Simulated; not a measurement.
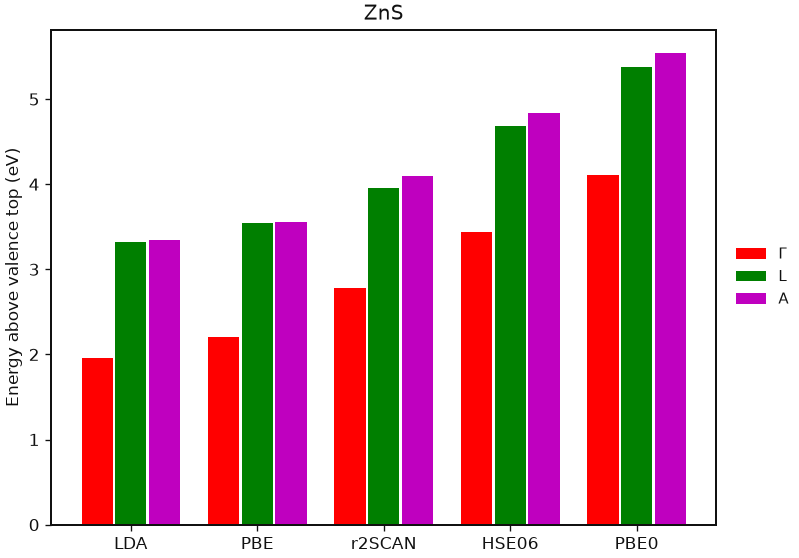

Lowest conduction level at each named k point, counted from the valence-band top at Γ, by several methods on one cell of wurtzite ZnS, space group P6_3mc, 4 atoms in the cell, relaxed with r2SCAN; a = 3.805 Å, c = 6.244 Å (hexagonal axes). All runs are without spin-orbit coupling and carry no moments.

Q: Does HSE06 shift these levels rigidly from PBE?

A: The shifts are +1.23 eV at Γ, +1.14 eV at L and +1.28 eV at A, and at points that aren't plotted +1.12 eV (M), +1.01 eV (K) and +1.26 eV (H): over the named points that both runs hold, a spread of 0.27 eV on a mean of 1.17 eV, so one shift describes them only roughly.

Q: How do the methods rank at Γ?

A: From low to high: LDA 1.96, PBE 2.21, r2SCAN 2.78, HSE06 3.44, PBE0 4.11 eV.

Q: Do the methods agree on which of these conduction levels is lowest?

A: Yes: all put it at Γ.

| method | program | Γ (eV) | L (eV) | A (eV) |
| --- | --- | --- | --- | --- |
| LDA | unnamed code | 1.96 | 3.32 | 3.35 |
| PBE | unnamed code | 2.21 | 3.54 | 3.56 |
| r2SCAN | unnamed code | 2.78 | 3.96 | 4.10 |
| HSE06 | unnamed code | 3.44 | 4.68 | 4.84 |
| PBE0 | unnamed code | 4.11 | 5.38 | 5.54 |

Settings. LDA: built-in PAW set, 12×12×4 k mesh, 420 eV cutoff, fixed occupations. PBE: built-in PAW set, 12×12×4 k mesh, 420 eV cutoff, Fermi-Dirac smearing of 0.02 eV. r2SCAN: built-in PAW set, 12×12×4 k mesh, 500 eV cutoff, fixed occupations. HSE06: built-in PAW set, 6×6×4 k mesh, 420 eV cutoff, fixed occupations. PBE0: built-in PAW set, 6×6×4 k mesh, 420 eV cutoff, fixed occupations.

These are five of the 7 methods that were run on this cell. The usual form of ZnS is zincblende, though both occur. LDA, r2SCAN, HSE06 and PBE0: the PAW data sets were made with another functional. LDA, GGA and most meta-GGA functionals understate gaps.

Wall time of the runs with 4 atoms in the input: LDA single point, 3.2 s; PBE band structure, 4.5 s; r2SCAN single point, 7.2 s; HSE06 single point, 87 s; PBE0 single point, 90 s. They ran on 2 threads (processor not recorded). Launch command: `dft run input.yaml --threads 2 --pin off --max-ram 2211MiB --backend cpu --events-out ev --progress --plain --runs-dir out`. Each time covers all that its run computed. The program was a development build.
